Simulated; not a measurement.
A series of calculations on CaZn2As2 and related structures

**1. Relaxation**

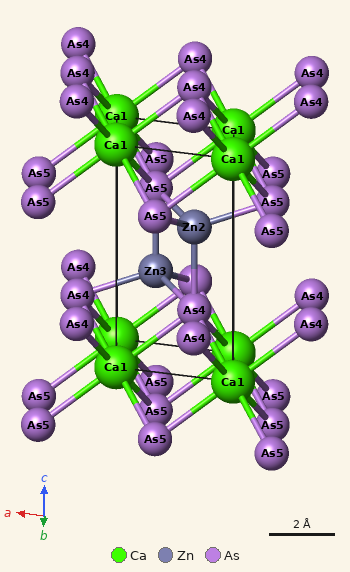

Crystalline CaZn2As2 (set up in P-3m1), before the relaxation. Style: ball-and-stick. Shown: the cell of the calculation, from a free direction.

Theory: DFT PBEsol, scalar-relativistic, plane waves, PAW.

Input file:
```yaml
crystal:
  lattice:
    - [4.1620009827, 0.0, 0.0]
    - [-2.0810004914, 3.6043985816, 0.0]
    - [0.0, 0.0, 7.01]
  atoms:
    - { symbol: Ca, position: [0.0, 0.0, 0.0] }
    - { symbol: Zn, position: [0.3333333333, 0.6666666667, 0.6303] }
    - { symbol: Zn, position: [0.6666666667, 0.3333333333, 0.3697] }
    - { symbol: As, position: [0.3333333333, 0.6666666667, 0.2583] }
    - { symbol: As, position: [0.6666666667, 0.3333333333, 0.7417] }
basis:
  ecutwfc: 420
kpoints:
  mp_grid: { grid: [12, 12, 6] }
hamiltonian:
  xc: pbesol
scf:
  occupations: { method: gaussian, width: 0.02 }
output:
  forces: true
  stress: true
  eigenvalues: true
  write_density: true
  write_potential: true
  elf: true
  volumetric_format: npy
relax:
  adjacent_minimum: "off"
  f_tol: 0.005
  max_steps: 80
  cell: { stress_tol: 0.05 }
```

Command:
```bash
dft run input.yaml --threads 4 --pin off --max-ram 9216MiB --backend cpu --events-out ev --progress --plain --runs-dir out
```

Predict the outcome.

The largest moves relative to the cell, 0.006 Å, are those of As4 and As5. As5 goes along +c. By element the largest moves are As 0.006 Å, Zn 0.004 Å. Ca stays in place. The volume changes by −3.5 %, with a = b 4.162 → 4.119 Å (−1.0 %), c 7.010 → 6.909 Å (−1.4 %). Near-neighbour distances that change, for instance: Ca1–As4 3.009 → 2.970 Å, Zn2–As4 2.608 → 2.580 Å, Zn2–As5 2.527 → 2.500 Å. The space group stays P-3m1 (No. 164). Over 4 accepted moves (5 points after the start) the energy falls by 5.1 meV per atom. The largest force component goes from 0.07 to 0.00016 eV/Å. The pressure goes from −2.18 to 0.00 GPa. At 1 point the geometry stayed and the basis and grid were re-selected for the new cell (energy shift of 0.2 meV per atom at most each time). The run took 14 s on 4 threads of AMD EPYC 9R45 96-Core Processor (Zen 5) (shared host), peak memory 0.74 GiB.

The end point in the same view:

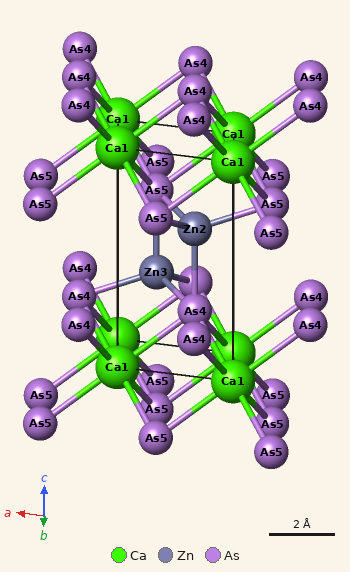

**2. Relaxation**

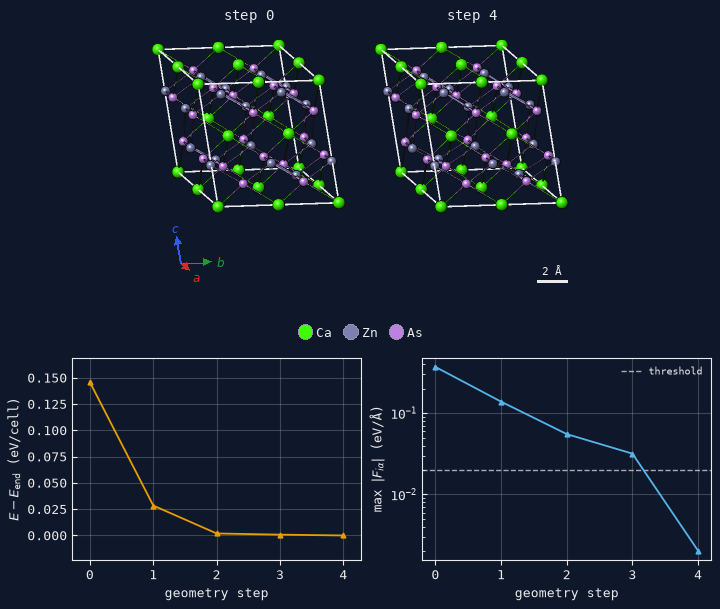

First and last geometry of a relaxation of a defect cell of composition Ca4Zn7As8, with the history of the run. The picture is a ball-and-stick view of the conventional cell (2 times the calculation's cell), seen slightly off an axis. Lengths and directions refer to the drawn axes.

Case: Zn vacancy, atoms relaxed.

Computed with DFT PBEsol, scalar-relativistic, plane waves, PAW.

Input
```yaml
crystal:
  lattice:
    - [-2.0595594808, 3.5672616619, -6.908631196]
    - [-2.0595594808, 3.5672616619, 6.908631196]
    - [8.2382379232, 1.0e-10, 0.0]
  atoms:
    - { symbol: Ca, position: [0.5, 0.5, 0.5] }
    - { symbol: Ca, position: [0.0, 0.0, 0.5] }
    - { symbol: Ca, position: [0.5, 0.5, 0.0] }
    - { symbol: Ca, position: [0.0, 0.0, 0.0] }
    - { symbol: Zn, position: [0.5179021173, 0.1487645494, 0.1666666667] }
    - { symbol: Zn, position: [0.0179021173, 0.6487645494, 0.6666666667] }
    - { symbol: Zn, position: [0.5179021173, 0.1487645494, 0.6666666667] }
    - { symbol: Zn, position: [0.9820978827, 0.3512354506, 0.3333333333] }
    - { symbol: Zn, position: [0.4820978827, 0.8512354506, 0.3333333333] }
    - { symbol: Zn, position: [0.9820978827, 0.3512354506, 0.8333333333] }
    - { symbol: Zn, position: [0.4820978827, 0.8512354506, 0.8333333333] }
    - { symbol: As, position: [0.2046327511, 0.4620339156, 0.1666666667] }
    - { symbol: As, position: [0.7046327511, 0.9620339156, 0.1666666667] }
    - { symbol: As, position: [0.2046327511, 0.4620339156, 0.6666666667] }
    - { symbol: As, position: [0.7046327511, 0.9620339156, 0.6666666667] }
    - { symbol: As, position: [0.7953672489, 0.5379660844, 0.3333333333] }
    - { symbol: As, position: [0.2953672489, 0.0379660844, 0.3333333333] }
    - { symbol: As, position: [0.7953672489, 0.5379660844, 0.8333333333] }
    - { symbol: As, position: [0.2953672489, 0.0379660844, 0.8333333333] }
basis:
  ecutwfc: 420
kpoints:
  mp_grid: { grid: [4, 4, 4] }
hamiltonian:
  xc: pbesol
scf:
  occupations: { method: gaussian, width: 0.05 }
output:
  forces: true
  stress: true
  eigenvalues: true
  write_density: true
  write_potential: true
  elf: true
  volumetric_format: npy
relax:
  adjacent_minimum: "off"
  f_tol: 0.02
  max_steps: 50
```

Launched with:
```bash
dft run input.yaml --threads 4 --pin off --max-ram 9216MiB --backend cpu --events-out ev --progress --plain --runs-dir out
```

Did the run converge, and what did it change?

It converged. The largest move is that of Zn10, 0.10 Å roughly along [1 0 3]. Largest moves by element: Zn 0.10 Å, As 0.09 Å, Ca 0.06 Å. The cell doesn't change. Near-neighbour distances that change, for instance: Zn10–As18 2.580 → 2.484 Å, Ca1–As16 2.970 → 3.029 Å, Ca1–As14 2.970 → 3.019 Å, Zn10–As14 2.500 → 2.549 Å. Among the angles between lasting bonds that change: As16–Zn5–As17 110.9° → 117.5°, As17–Zn7–As18 110.9° → 117.4°, Ca1–As16–Zn5 78.7° → 74.7°. After 4 geometry steps the energy has fallen by 0.146 eV per cell of the calculation. The largest force component goes from 0.37 to 0.002 eV/Å. The run took 77 s on 4 threads of AMD EPYC 9R45 96-Core Processor (Zen 5), on a shared host, peak memory 2.2 GiB.

Limits of the set-up: the periodic images lie only 8.0 Å apart, so the values are limited by the cell's size.

**3. Path**

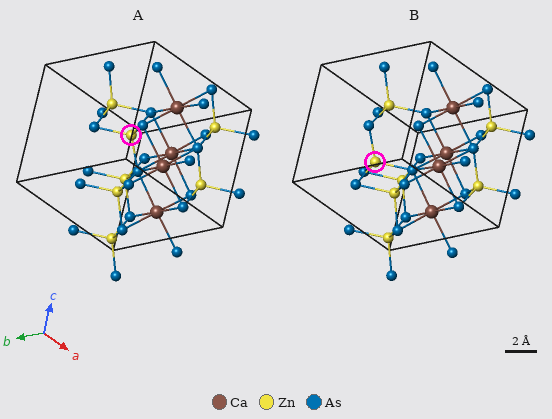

The two relaxed end points of a path for a defect cell of composition Ca4Zn7As8 with a Zn vacancy (19 atoms in the cell). A ball-and-stick model of the simulation cell (origin moved), seen from a free direction. The moving atom is ringed, with any periodic copies. Bonds to atoms that aren't drawn are left out.

These are results of an electronic-structure code, DFT PBEsol, scalar-relativistic, plane waves, PAW, not measurements.

Input file:
```yaml
crystal:
  lattice:
    - [-2.0595594808, 3.5672616619, -6.908631196]
    - [-2.0595594808, 3.5672616619, 6.908631196]
    - [8.2382379232, 1.0e-10, 0.0]
  atoms:
    - { symbol: Ca, position: [0.503866598, 0.4958304764, 0.4996970744] }
    - { symbol: Ca, position: [-0.0013745383, -4.2112e-05, 0.4985833497] }
    - { symbol: Ca, position: [0.5024674146, 0.5004264032, 0.0010373278] }
    - { symbol: Ca, position: [0.0006109246, -0.0014300868, 0.0010373278] }
    - { symbol: Zn, position: [0.5183235202, 0.155625824, 0.1739493443] }
    - { symbol: Zn, position: [0.0072925716, 0.6435187982, 0.6621479024] }
    - { symbol: Zn, position: [0.5186291042, 0.1548553307, 0.6621479024] }
    - { symbol: Zn, position: [0.9849684091, 0.3612280081, 0.3279788556] }
    - { symbol: Zn, position: [0.4667508475, 0.8430104465, 0.3279788556] }
    - { symbol: Zn, position: [0.985027911, 0.3611626028, 0.8461905139] }
    - { symbol: Zn, position: [0.4833677146, 0.8497099421, 0.8330776567] }
    - { symbol: As, position: [0.2094938426, 0.4580720315, 0.1675658741] }
    - { symbol: As, position: [0.7030394038, 0.9658746878, 0.1689140916] }
    - { symbol: As, position: [0.2015377343, 0.461209983, 0.6656521732] }
    - { symbol: As, position: [0.7044421902, 0.9641144389, 0.6656521732] }
    - { symbol: As, position: [0.8046987908, 0.5403466458, 0.3279438371] }
    - { symbol: As, position: [0.2875971913, 0.0232450463, 0.3279438371] }
    - { symbol: As, position: [0.8037364194, 0.5394650618, 0.8432014812] }
    - { symbol: As, position: [0.297621833, 0.0350119223, 0.8326337554] }
basis:
  ecutwfc: 420
kpoints:
  mp_grid: { grid: [4, 4, 4] }
hamiltonian:
  xc: pbesol
scf:
  occupations: { method: gaussian, width: 0.05 }
output:
  forces: true
neb:
  images: 5
  f_tol: 0.05
  max_iterations: 60
  order_check: false
  final_atoms:
    - { symbol: Ca, position: [0.4975326507, 0.4995735307, 0.4989626083] }
    - { symbol: Ca, position: [-0.0006109224, 0.0014299576, 0.4989626083] }
    - { symbol: Ca, position: [0.4961334986, 0.5041694686, 0.0003029672] }
    - { symbol: Ca, position: [0.0013743849, 4.22287e-05, 0.0014166136] }
    - { symbol: Zn, position: [0.5332491502, 0.1569895546, 0.1720211935] }
    - { symbol: Zn, position: [0.0149722413, 0.638837353, 0.6538095943] }
    - { symbol: Zn, position: [0.5166322276, 0.1502900742, 0.6669223019] }
    - { symbol: Zn, position: [1.015031639, 0.6387720434, 0.1720211935] }
    - { symbol: Zn, position: [0.4816763783, 0.8443742992, 0.3260506775] }
    - { symbol: Zn, position: [0.9927074257, 0.3564812026, 0.8378520447] }
    - { symbol: Zn, position: [0.4813708421, 0.845144619, 0.8378520447] }
    - { symbol: As, position: [0.1953012694, 0.4596534522, 0.1720561045] }
    - { symbol: As, position: [0.7124026523, 0.9767548351, 0.1720561045] }
    - { symbol: As, position: [0.1962637165, 0.4605348685, 0.656798585] }
    - { symbol: As, position: [0.7023780954, 0.9649880896, 0.6673661851] }
    - { symbol: As, position: [0.7905062981, 0.5419279622, 0.3324342603] }
    - { symbol: As, position: [0.2969605502, 0.0341253761, 0.3310859263] }
    - { symbol: As, position: [0.7984622663, 0.5387900737, 0.8343478268] }
    - { symbol: As, position: [0.295557753, 0.0358855604, 0.8343478268] }
  climbing: immediate
```

Command:
```bash
dft run input.yaml --threads 4 --pin off --max-ram 9216MiB --backend cpu --events-out ev --progress --plain --runs-dir out
```

What barrier does the band find between them, and by what path?

The two ends have the same energy, and the highest point, image 3, lies 0.68 eV above the start. It is a vacancy jump: a nearby atom moves into the empty site and leaves its own site empty. A Zn atom travels furthest, 2.79 Å from end to end, along [0 3 −2], on a straight line. At the highest image its nearest neighbour (As) is 2.29 Å away, against 2.45 Å at the start, and the surrounding atoms stand up to 0.26 Å off the mean of their end positions. The band converged in 4 iterations, with a climbing image at the top.

Energies of the converged images:

```tsv
image	path (Å)	E (eV)
0	0.00	0.000
1	0.50	0.147
2	1.00	0.504
3	1.50	0.683
4	2.00	0.504
5	2.50	0.147
6	3.00	0.000
```

The geometry at the top of the path:

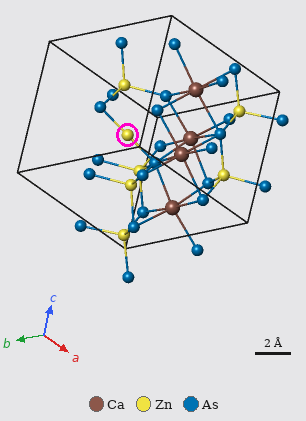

Limits of the set-up: the periodic images lie only 8.0 Å apart, so the values are limited by the cell's size.
